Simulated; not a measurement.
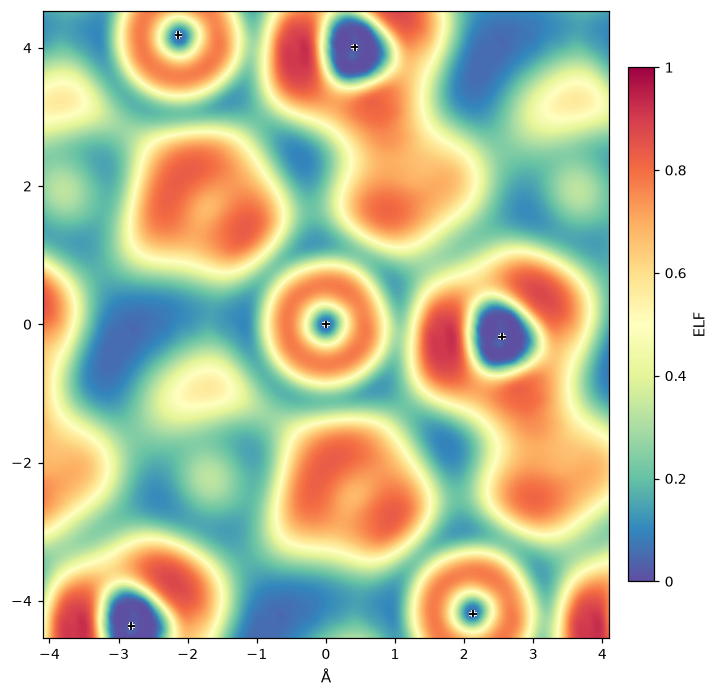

The ELF on a plane through atoms (crosses mark nuclei in the plane).

Level of theory: DFT PBEsol, scalar-relativistic, plane waves, PAW.

Candidates:
A. NbP2, a = 8.82 Å, b = 3.24 Å, c = 7.49 Å, α = 90.00°, β = 118.94°, γ = 90.00°. Space group C2/m; a cell that goes back to a database of computed crystals (as listed there, or changed since), not necessarily the ambient phase.
B. AlCu3, a = 3.56 Å, b = 3.56 Å, c = 3.56 Å, α = 90.00°, β = 90.00°, γ = 90.00°. Space group Pm-3m; a structure from a database of computed crystals, not necessarily the ambient phase; changed on purpose from its base cell (volume × 0.94); computed pressure about 11 GPa in this cell; computed without spin polarisation.

> Which candidate gave the map?

Candidate A: NbP2 on the (110) plane of the conventional cell, which holds Nb and P. Nb–P (2.56 Å): the ELF peaks at about 0.95 in the valence shell of P, 0.7 Å from its nucleus, and is about 0.50 at the midpoint.

Wall times: PBEsol single point (4 atoms), 9.3 s on one thread of Arm Neoverse V2; PBEsol cell relaxation (6 atoms), 90 s on one thread of AMD EPYC 9R45 (Zen 5). The times give a sense of scale, and aren't a controlled comparison. The hosts were shared, so the times are rough. The program was a development build.
